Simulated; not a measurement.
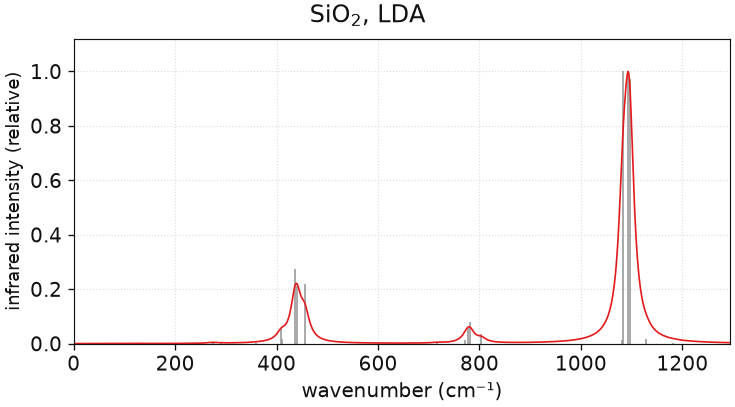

The picture above shows the infrared spectrum of the zone-centre phonons for SiO₂, space group Ama2 (No. 40). Lines are broadened by Lorentzians of 22 cm⁻¹ full width; the spectrum is scaled to its strongest line. These are zero-field (TO) frequencies; inactive modes don't show.

Starting cell:
```
Si O
1.0
     8.25281    0.00000    0.00000
     0.00000    4.38122    2.47873
     0.00000   -4.38122    2.47873
Si O
4 8
Cartesian
  7.7358 1.4416 2.5009
  3.6094 -1.4416 2.5009
  4.6434 1.4416 2.5009
  0.5170 -1.4416 2.5009
  0.0000 0.0000 2.9929
  4.4820 -1.8937 1.2304
  2.0632 -1.3770 2.0719
  3.7708 1.8937 1.2304
  6.1896 1.3770 2.0719
  0.3556 1.8937 1.2304
  4.1264 0.0000 2.9929
  7.8972 -1.8937 1.2304
```

Calculation: infrared-active and silent optical phonons at the zone centre of an insulator with atoms at rest in the given cell, intensity summed over the level, zero macroscopic field, imaginary frequencies are negative; PAW. Level: LDA, no spin polarisation.

```csv
setting,value
wave cutoff,420 eV
k mesh,4×6×6
occupations,fixed
pressure,0 GPa
```

Which are the strongest infrared lines?

Answer. The strongest infrared line is at 1083.6 cm⁻¹, followed by 1093.5 (99 % of it), 1096.5 (97 % of it) and 436.3 (28 % of it).

Cost: the LDA phonon run behind this took 4.8 min on 4 threads of Intel Xeon Platinum 8259CL (Skylake/Cascade Lake), with a peak memory of 2.5 GiB. The command was `dft run input.yaml --threads 4 --pin off --max-ram 12288MiB --backend cpu --events-out ev --progress --plain --runs-dir out`. The host was shared, so the time is rough. The program was a development build.
